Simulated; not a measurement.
# Pt2Te3: band-structure calculation (part 2 of 2)

Pt2Te3 (10 atoms in the cell); DFT PBE, scalar-relativistic, plane waves, PAW, no spin polarisation; cutoff 420 eV, 12×12×12 k-mesh, Gaussian smearing of 0.1 eV. The structure comes from a database or a generator, so it may or may not be a known phase.

**What the program printed, continued**
```
  k-point 188: bands = ["-85.9504", "-85.9504", "-85.2341", "-85.2166", "-40.1996", "-40.1996", "-40.1995", "-40.1995", "-40.1194", "-40.1194", "-39.5749", "-39.5749", "-39.4601", "-39.4601", "-39.3867", "-39.3049", "-24.3723", "-24.3723", "-24.3660", "-24.3647", "-24.3627", "-24.3627", "-24.3621", "-24.3621", "-24.3597", "-24.3597", "-24.3268", "-24.3268", "-24.3268", "-24.3268", "-24.3244", "-24.3244", "-24.3225", "-24.3225", "-24.3225", "-24.3225", "-24.2519", "-24.2519", "-24.2518", "-24.2518", "-24.2314", "-24.2314", "-24.2308", "-24.2308", "-24.2254", "-24.2226", "-0.4315", "-0.1802", "0.4483", "0.7998", "1.6950", "2.1102", "6.9958", "7.0201", "7.6470", "7.6470", "7.6799", "7.6799", "7.8622", "7.8622", "8.4199", "8.4199", "8.5333", "8.5963", "9.4641", "9.4641", "9.4752", "9.4752", "10.1543", "10.1543", "10.5625", "11.1283", "11.2018", "11.2193", "11.2193", "11.4146", "12.2725", "12.2725", "12.5233", "12.5233", "13.3176", "13.4925", "13.8234", "13.8234", "14.4020", "14.4020", "15.0456", "15.0456", "15.3467", "15.3467", "15.6130", "16.3128", "16.7555", "17.2742", "18.0077", "18.1877", "18.5991", "18.5991", "18.6317", "18.8873", "18.8873", "19.4442", "19.4442", "20.8724", "20.9622", "20.9683", "20.9683", "21.3390", "21.3390"]
--- Löwdin populations: 10 sites ---
  site symbol       q [e]
     0     Te     15.9876
     1     Te     15.9876
     2     Te     15.9344
     3     Te     15.9344
     4     Te     15.9653
     5     Te     15.9653
     6     Pt     17.8925
     7     Pt     17.8925
     8     Pt     17.7702
     9     Pt     17.7702
  spilling = 0.005357 (of n_electrons = 168.000000)
--- Bader charges: 10 sites ---
  site symbol  charge [e]  shift [e]
     0     Te      0.2347     0.0002
     1     Te      0.2347     0.0002
     2     Te      0.3464     0.0008
     3     Te      0.3464     0.0008
     4     Te      0.2456     0.0002
     5     Te      0.2456     0.0002
     6     Pt     -0.3671     0.0008
     7     Pt     -0.3671     0.0008
     8     Pt     -0.4596     0.0004
     9     Pt     -0.4596     0.0004
  estimated error of the sums over rays = 4.2e-4 e
```

**File populations.tsv**
```
# site	symbol	l	j	q
# orbitals = lowdin
# n_electrons = 168.000000
# spilling = 0.005357
0	Te	0_5S	-	1.891202
0	Te	1_5P	-	4.097395
0	Te	2_4D	-	9.999023
1	Te	0_5S	-	1.891202
1	Te	1_5P	-	4.097395
1	Te	2_4D	-	9.999023
2	Te	0_5S	-	1.882349
2	Te	1_5P	-	4.053132
2	Te	2_4D	-	9.998919
3	Te	0_5S	-	1.882349
3	Te	1_5P	-	4.053132
3	Te	2_4D	-	9.998919
4	Te	0_5S	-	1.897301
4	Te	1_5P	-	4.068920
4	Te	2_4D	-	9.999092
5	Te	0_5S	-	1.897301
5	Te	1_5P	-	4.068920
5	Te	2_4D	-	9.999092
6	Pt	0_5S	-	1.984887
6	Pt	0_6S	-	0.901208
6	Pt	1_5P	-	5.995857
6	Pt	2_5D	-	9.010594
7	Pt	0_5S	-	1.984887
7	Pt	0_6S	-	0.901208
7	Pt	1_5P	-	5.995857
7	Pt	2_5D	-	9.010594
8	Pt	0_5S	-	1.983708
8	Pt	0_6S	-	0.849247
8	Pt	1_5P	-	5.998193
8	Pt	2_5D	-	8.939009
9	Pt	0_5S	-	1.983708
9	Pt	0_6S	-	0.849247
9	Pt	1_5P	-	5.998193
9	Pt	2_5D	-	8.939009
```

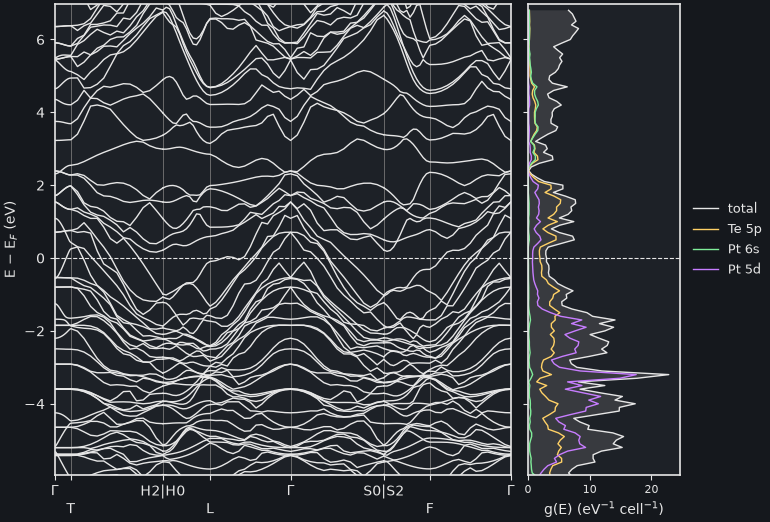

Figure 1. Band structure along Γ–T–H2|H0–L–Γ–S0|S2–F–Γ and density of states (projected on Löwdin-orthogonalised atomic shells), with energies from the Fermi level. Bands cross the Fermi level: a metal at this level of theory.

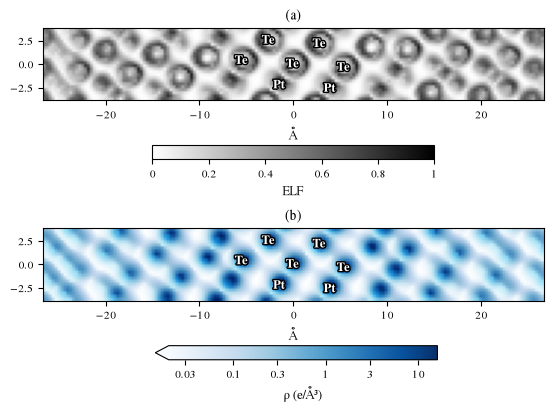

Figure 2. (a) ELF; (b) valence charge density (pseudo) on the (111) plane of the conventional cell. Te–Pt (2.71 Å): ρ at the midpoint is about 0.47 e/Å³; the ELF is about 0.55 at the midpoint. Away from the nuclei the density in this plane falls to 0.02 e/Å³ at its lowest. The strong features right at Pt lie inside the PAW spheres (semicore, d or f shells) and say nothing about bonding. The fields are those of the smooth PAW valence density.

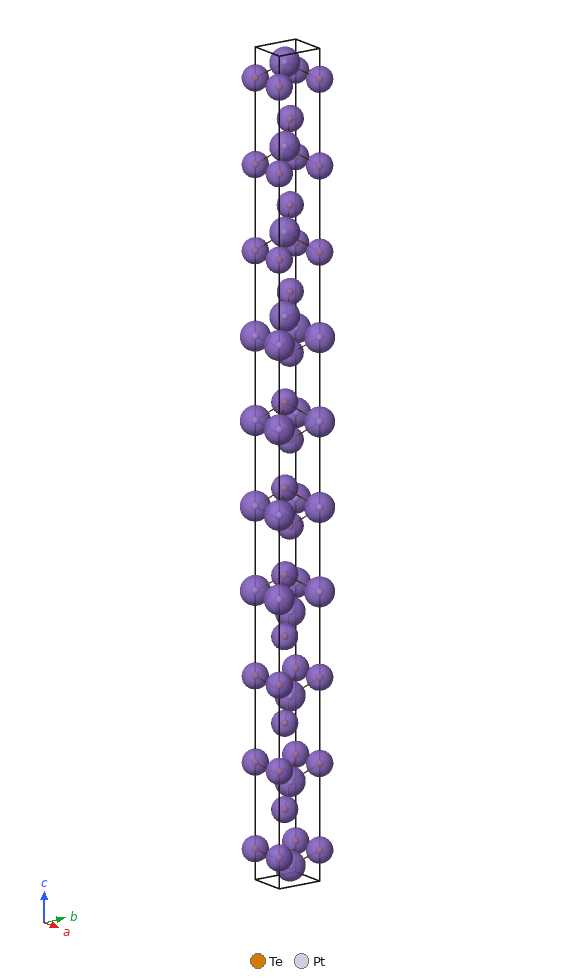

Figure 3. Isosurface of the valence charge density (pseudo) at 1 e/Å³ (purple), seen slightly off an axis. Sticks mark near contacts. The outline is the cell set on symmetry axes. At this value the density breaks into separate islands; it holds about 70 % of the electrons treated as valence (semicore included). It is pinched off along the Te–Pt (2.64 Å) and Te–Pt (2.71 Å) contacts. On the grid the lowest density along these lines, outside the cores, is 0.51 e/Å³ (Te–Pt, 2.64 Å) and 0.47 e/Å³ (Te–Pt, 2.71 Å).

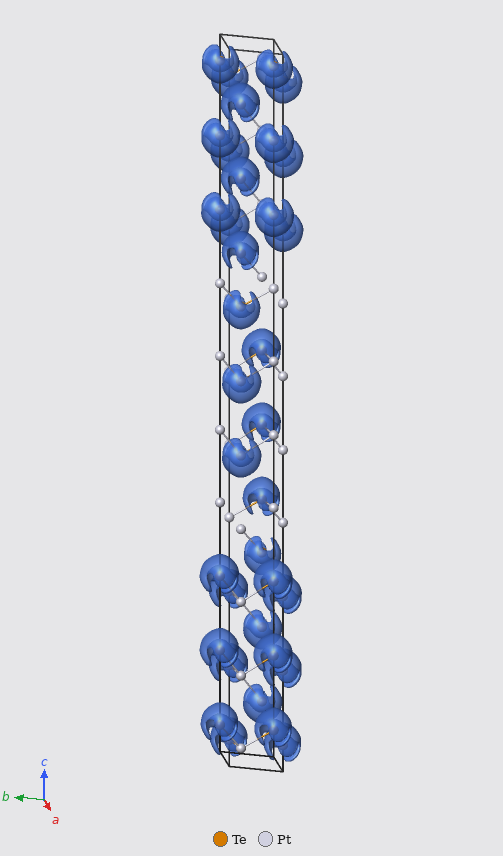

Figure 4. Isosurface of the ELF at 0.5 (blue), seen at an oblique angle. Core shells and regions of very low density are left out. Sticks mark near contacts. The outline is the cell set on symmetry axes. Values along some short contacts: Te–Pt (2.64 Å): the ELF is about 0.50 at the midpoint. Te–Pt (2.71 Å): the ELF is about 0.55 at the midpoint.

This output came from the following input.

**Input file**
```yaml
crystal:
  lattice:
    - [2.0292728482, 1.1716012251, 17.5207318139]
    - [-2.0292728482, 1.1716012251, 17.5207318139]
    - [0.0, -2.3432024503, 17.5207318139]
  atoms:
    - { symbol: Te, position: [0.1410820515, 0.1410820515, 0.1410820515] }
    - { symbol: Te, position: [0.8589179485, 0.8589179485, 0.8589179485] }
    - { symbol: Te, position: [0.0370302376, 0.0370302376, 0.0370302376] }
    - { symbol: Te, position: [0.9629697624, 0.9629697624, 0.9629697624] }
    - { symbol: Te, position: [0.2445610963, 0.2445610963, 0.2445610963] }
    - { symbol: Te, position: [0.7554389037, 0.7554389037, 0.7554389037] }
    - { symbol: Pt, position: [0.3472404255, 0.3472404255, 0.3472404255] }
    - { symbol: Pt, position: [0.6527595745, 0.6527595745, 0.6527595745] }
    - { symbol: Pt, position: [0.4485577115, 0.4485577115, 0.4485577115] }
    - { symbol: Pt, position: [0.5514422885, 0.5514422885, 0.5514422885] }
basis:
  ecutwfc: 420
kpoints:
  mp_grid: { grid: [12, 12, 12] }
  band_path:
    path:
      - [[0.0, 0.0, 0.0], [0.5, 0.5, 0.5], [0.83035232, 0.16964768, 0.5]]
      - [[0.5, -0.16964768, 0.16964768], [0.5, 0.0, 0.0], [0.0, 0.0, 0.0], [0.33482384, -0.33482384, 0.0]]
      - [[0.66517616, 0.0, 0.33482384], [0.5, 0.0, 0.5], [0.0, 0.0, 0.0]]
    npoints: 14
hamiltonian:
  xc: pbe
scf:
  occupations: { method: gaussian, width: 0.1 }
  n_extra_bands: 25
output:
  forces: true
  stress: true
  eigenvalues: true
  populations: true
  dos: { projected: true, de: 0.02, nscf_kmesh: { grid: [15, 15, 15] } }
  bader: true
  write_density: true
  write_potential: true
  elf: true
  volumetric_format: npy
```

Command:
```bash
dft run input.yaml --threads 4 --pin off --max-ram 8192MiB --backend cpu --events-out ev --progress --plain --runs-dir out
```

**Results in brief**

| quantity | value |
| --- | --- |
| outcome | converged |
| space group (tolerance 0.01 Å) | R-3m (166) |
| electrons treated | 168 |
| free energy | −91975.5882 eV |
| Fermi energy | 13.067 eV |
| gap on the k-point mesh | none (metallic) |
| pressure | 0.00 GPa |
| largest force (length of the vector) | 0.001 eV/Å |
| hardware | 4 threads of Intel Xeon @ 2.50GHz (Skylake/Cascade Lake), 189 GiB of memory available, shared host |
| wall time | 8.5 min (CPU time 31 min) |
| peak memory | 5.5 GiB |

**Remarks**

Spin–orbit coupling is left out, which matters for Pt.
